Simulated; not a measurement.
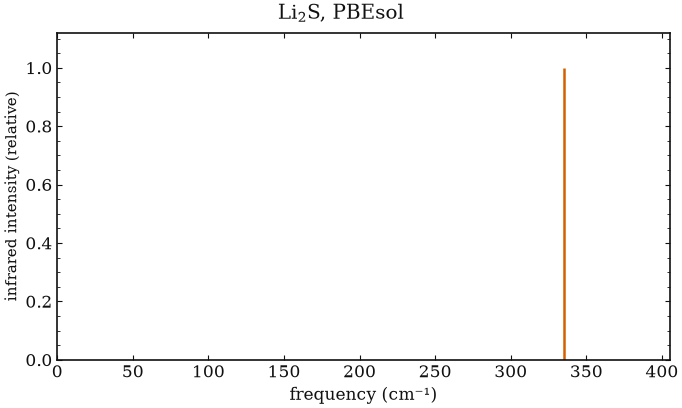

Infrared spectrum of the zone-centre phonons for Li₂S, space group Fm-3m (No. 225). The spectrum is scaled to its strongest line. These are zero-field (TO) frequencies; inactive modes don't show.

The strongest infrared line is at 335.0 cm⁻¹, the only infrared-active level.

Method: perturbation theory at the zone centre of a relaxed insulator, optical modes (intensities summed over a level), dielectric tensors and Born charges, a negative frequency is imaginary, spin-unpolarised plane waves. Level: PBEsol.

- periodic directions: 3
- potentials: PAW
- wave cutoff: 420 eV
- k mesh: 6×6×6

Starting cell:
```
CELL_PARAMETERS angstrom
0.00000 2.82711 2.82711
2.82711 0.00000 2.82711
2.82711 2.82711 0.00000
ATOMIC_POSITIONS crystal
Li 0.25000 0.25000 0.25000
Li 0.75000 0.75000 0.75000
S 0.00000 0.00000 0.00000
```

Input of the run:
```
crystal:
  lattice:
    - [0.0, 2.8271126536, 2.8271126536]
    - [2.8271126536, 0.0, 2.8271126536]
    - [2.8271126536, 2.8271126536, 0.0]
  atoms:
    - { symbol: Li, position: [0.25, 0.25, 0.25] }
    - { symbol: Li, position: [0.75, 0.75, 0.75] }
    - { symbol: S, position: [0.0, 0.0, 0.0] }
kpoints:
  mp_grid: { grid: [6, 6, 6] }
hamiltonian:
  xc: pbesol
scf:
  occupations: { method: fixed }
phonons:
  method: dfpt
  dielectric: true
  qpoints: [[0, 0, 0]]
  rigid_motions: translations
```

Run as:
```bash
dft run input.yaml --threads 2 --pin off --max-ram 2211MiB --backend cpu --events-out ev --progress --plain --runs-dir out
```

Timing: the PBEsol phonon run behind this took 8.2 s of wall time on 2 threads (processor not recorded). The program was a development build.
